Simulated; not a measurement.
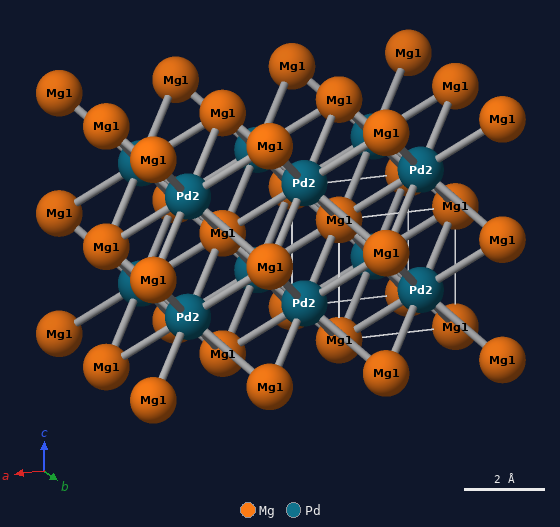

Reference structure: crystalline MgPd (set up in Pm-3m). The picture is a ball-and-stick view of the cell of the calculation, repeated 3 × 2 × 2 with one cell outlined, seen from a free direction.

Method: DFT, PBE, PAW with the program's default frozen-core files, scalar-relativistic. Set-up: plane-wave cutoff 420 eV; k-point mesh 10 × 10 × 10; occupations fermi dirac; smearing width 0.05 eV; no spin polarisation.

Now this is done to it. All lengths are scaled by +0.7 % (volume +2.0 %), the atoms keeping their fractional coordinates. No relaxation follows.

Predict the response.

It lowers the energy by 3.1 meV per atom. Pressure: 2.6 GPa before, 0.6 GPa after. All forces vanish by symmetry. Some distances before and after: Mg–Pd 2.737 → 2.755 Å. The space group stays Pm-3m (No. 221).

Timing: of two timed runs behind this (inputs of 2 atoms), the shorter needed 2.5 s of wall time and the longer 9.4 s, on one thread (processor not recorded). The program was a development build.
